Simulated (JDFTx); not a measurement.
Single-point calculation at one volume of an equation of state of Mo

System: Mo (1 atom in the cell).
Method: Kohn-Sham DFT of a periodic cell, RPBE, PseudoDojo-SR-PBE-0.5-standard, no spin polarisation (JDFTx 1.7.0 (patched build)).

The structure derives from a Materials Project entry. It belongs to a series of runs on one base structure; here: volume scaled by 1.04.

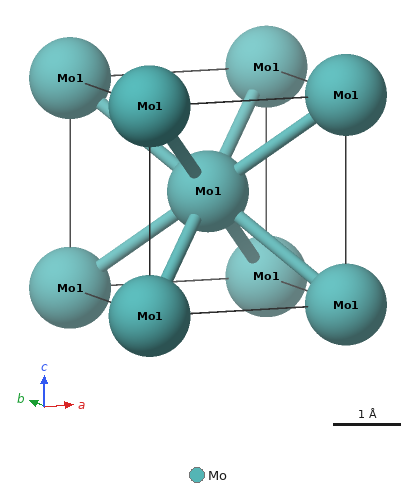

Fig. 1: The structure (ball-and-stick view of the cell 2 times as large as that of the calculation, set on its symmetry axes, seen slightly off an axis; atoms are numbered from 1 in the order of the input). An atom can appear more than once, as a periodic image. Near neighbours in the periodic cell (some may lie outside the picture): Mo has 8 Mo at 2.78 Å.

**Input file**
```
lattice \
   -3.0323508281     3.0323508281     3.0323508281 \
    3.0323508281    -3.0323508281     3.0323508281 \
    3.0323508281     3.0323508281    -3.0323508281
coords-type Cartesian
ion Mo     0.0000000000     0.0000000000     0.0000000000 1

ion-species pseudo/Mo.upf
elec-cutoff 40
elec-ex-corr gga-x-rpbe gga-c-pbe
kpoint-folding 12 12 12
elec-smearing Fermi 0.0018374661
elec-n-bands 13
electronic-SCF nIterations 100 energyDiffThreshold 1e-09
electronic-minimize nIterations 30 energyDiffThreshold 1e-7
forces-output-coords Cartesian

dump-name run.$VAR
dump End Ecomponents EigStats BandEigs Kpoints Forces Stress ElecDensity Dtot KEdensity
```

Run as:
```bash
jdftx -c 1 -i Mo.in -o Mo.out
```

**The program's output**
```
*************** JDFTx 1.7.0 (patched build) ***************

Input parsed successfully to the following command list (including defaults):
[... the input with its defaults ...]

---------- Setting up symmetries ----------

Found 48 point-group symmetries of the bravais lattice
Found 48 space-group symmetries with basis
Applied RMS atom displacement 0 bohrs to make symmetries exact.

---------- Initializing the Grid ----------
R =
[     -3.03235      3.03235      3.03235  ]
[      3.03235     -3.03235      3.03235  ]
[      3.03235      3.03235     -3.03235  ]
unit cell volume = 111.532
G =
[ -9.9323e-18    1.03603    1.03603  ]
[    1.03603 -9.9323e-18    1.03603  ]
[    1.03603    1.03603 -9.9323e-18  ]
Minimum fftbox size, Smin = [  32  32  32  ]
Chosen fftbox size, S = [  32  32  32  ]

---------- Exchange Correlation functional ----------
Initialized LibXC exchange functional 'Hammer, Hansen, and Norskov'
Initialized LibXC correlation functional 'Perdew, Burke & Ernzerhof'

---------- Setting up pseudopotentials ----------
Width of ionic core gaussian charges (only for fluid interactions / plotting) set to 0

Reading pseudopotential file 'pseudo/Mo.upf':
  'Mo' pseudopotential, 'PBE' functional
  Generated using ONCVPSP code by D. R. Hamann
  14 valence electrons, 4 orbitals, 6 projectors, 1001 radial grid points, with lMax = 2
    4S    l: 0   occupation:  2.0   eigenvalue: -2.364714
    4P    l: 1   occupation:  6.0   eigenvalue: -1.414320
    4D    l: 2   occupation:  5.0   eigenvalue: -0.137921
    5S    l: 0   occupation:  1.0   eigenvalue: -0.150182
  Core radius for overlap checks: 1.35 bohrs.

Initialized 1 species with 1 total atoms.

Folded 1 k-points by 12x12x12 to 1728 k-points.

---------- Setting up k-points, bands, fillings ----------
Reduced to 72 k-points under symmetry.
Computing the number of bands and number of electrons
Calculating initial fillings.
nElectrons:  14.000000   nBands: 13   nStates: 72

----- Setting up reduced wavefunction bases (one per k-point) -----
average nbasis = 1347.777 , ideal nbasis = 1347.666

---------- Setting up ewald sum ----------
Optimum gaussian width for ewald sums = 1.893334 bohr.
Real space sum over 2197 unit cells with max indices [  6  6  6  ]
Reciprocal space sum over 2197 terms with max indices [  6  6  6  ]

---------- Allocating electronic variables ----------
Initializing wave functions:  linear combination of atomic orbitals
Note: number of bands (13) exceeds available atomic orbitals (10)
Mo pseudo-atom occupations:   s ( 2 2 )  p ( 6 )  d ( 4 )
	FillingsUpdate:  mu: +0.750603818  nElectrons: 14.000000
LCAOMinimize: Iter:   0  F: -68.4379282548713377  |grad|_K:  3.121e-04  alpha:  1.000e+00
	FillingsUpdate:  mu: +0.747234902  nElectrons: 14.000000
LCAOMinimize: Iter:   1  F: -68.4383228763472147  |grad|_K:  5.754e-06  alpha:  6.660e-01  linmin:  1.938e-03  cgtest: -1.858e-02
	FillingsUpdate:  mu: +0.747233572  nElectrons: 14.000000
LCAOMinimize: Iter:   2  F: -68.4383230768041955  |grad|_K:  1.614e-07  alpha:  9.954e-01  linmin:  3.114e-04  cgtest:  3.197e-02
LCAOMinimize: Encountered beta<0, resetting CG.
	FillingsUpdate:  mu: +0.747235257  nElectrons: 14.000000
LCAOMinimize: Iter:   3  F: -68.4383230769161486  |grad|_K:  2.255e-08  alpha:  7.069e-01  linmin: -1.164e-02  cgtest:  5.112e-02
LCAOMinimize: Converged (|Delta F|<1.000000e-06 for 2 iters).

-------- Electronic minimization -----------
Will mix electronic density at each iteration.
	FillingsUpdate:  mu: +0.747235257  nElectrons: 14.000000
	FillingsUpdate:  mu: +0.738100126  nElectrons: 14.000000
SCF: Cycle:  0   F: -68.458334906646400   dF: -2.001e-02   |Residual|: 2.324e-02   |deigs|: 4.182e-01
	FillingsUpdate:  mu: +0.737483178  nElectrons: 14.000000
SCF: Cycle:  1   F: -68.458481320822898   dF: -1.464e-04   |Residual|: 1.242e-02   |deigs|: 9.074e-03
	FillingsUpdate:  mu: +0.736860171  nElectrons: 14.000000
SCF: Cycle:  2   F: -68.458490720254076   dF: -9.399e-06   |Residual|: 1.127e-03   |deigs|: 1.645e-03
	FillingsUpdate:  mu: +0.736797740  nElectrons: 14.000000
SCF: Cycle:  3   F: -68.458491427487843   dF: -7.072e-07   |Residual|: 4.848e-04   |deigs|: 3.796e-04
	FillingsUpdate:  mu: +0.736786807  nElectrons: 14.000000
SCF: Cycle:  4   F: -68.458491519364713   dF: -9.188e-08   |Residual|: 1.814e-04   |deigs|: 1.913e-04
	FillingsUpdate:  mu: +0.736803727  nElectrons: 14.000000
SCF: Cycle:  5   F: -68.458491549489722   dF: -3.013e-08   |Residual|: 2.999e-05   |deigs|: 1.658e-04
	FillingsUpdate:  mu: +0.736808233  nElectrons: 14.000000
SCF: Cycle:  6   F: -68.458491554888312   dF: -5.399e-09   |Residual|: 2.175e-05   |deigs|: 1.581e-04
	FillingsUpdate:  mu: +0.736807227  nElectrons: 14.000000
SCF: Cycle:  7   F: -68.458491556533900   dF: -1.646e-09   |Residual|: 7.875e-06   |deigs|: 7.338e-04
	FillingsUpdate:  mu: +0.736806690  nElectrons: 14.000000
SCF: Cycle:  8   F: -68.458491556927711   dF: -3.938e-10   |Residual|: 6.332e-06   |deigs|: 5.935e-04
	FillingsUpdate:  mu: +0.736806757  nElectrons: 14.000000
SCF: Cycle:  9   F: -68.458491557029262   dF: -1.016e-10   |Residual|: 9.899e-06   |deigs|: 3.057e-04
SCF: Converged (|Delta E|<1.000000e-09 for 2 iters).

Setting wave functions to eigenvectors of Hamiltonian

# Stress tensor in Cartesian coordinates [Eh/a0^3]:
[  0.000263353            0            0  ]
[            0  0.000263353            0  ]
[            0            0  0.000263353  ]

# Ionic positions in cartesian coordinates:
ion Mo   0.000000000000000   0.000000000000000   0.000000000000000 1

# Forces in Cartesian coordinates:
force Mo  -0.000000000000000   0.000000000000000   0.000000000000000 1

# Energy components:
   Eewald =      -58.8066649061370654
       EH =        9.3180509148805140
     Eloc =      -41.2925690218747121
      Enl =        8.6007267159258110
      Exc =      -10.3014202636678256
 Exc_core =        1.8348615507285870
       KE =       22.1886230946054575
-------------------------------------
     Etot =      -68.4583919155392095
       TS =        0.0000996414900567
-------------------------------------
        F =      -68.4584915570292623

IonicMinimize: Iter:   0  F: -68.458491557029262  |grad|_K:  0.000e+00
IonicMinimize: Converged (|grad|_K<1.000000e-04).

#--- Lowdin population analysis ---
# oxidation-state Mo +0.077

Dumping 'run.eigStats' ...
	eMin: -1.516370 at state 0 ( [ +0.000000 +0.000000 +0.000000 ] spin 0 )
	HOMO: +0.736310 at state 32 ( [ +0.083333 +0.250000 -0.166667 ] spin 0 )
	mu  : +0.736807
	LUMO: +0.738331 at state 59 ( [ +0.250000 +0.333333 -0.333333 ] spin 0 )
	eMax: +1.475074 at state 4 ( [ +0.000000 +0.000000 +0.333333 ] spin 0 )
	HOMO-LUMO gap: +0.002021
	Optical gap  : +0.018613 at state 59 ( [ +0.250000 +0.333333 -0.333333 ] spin 0 )
Done!
```

**Summary**

- outcome: converged
- space group (tolerance 0.01 Å): Im-3m (229)
- electrons treated: 14
- free energy: −1862.8505 eV
- Fermi energy: 20.050 eV
- gap on the k-point mesh: none (metallic)
- pressure: −7.75 GPa
- largest force (length of the vector): under 0.001 eV/Å
- hardware: 1 thread of Intel Xeon (Sapphire Rapids), 32 GiB of memory available, shared host
- wall time: 19 s
- peak memory: 0.09 GiB

**Remarks**

The cell is under a tension of 7.7 GPa at this level, so it is not at its volume of zero pressure.
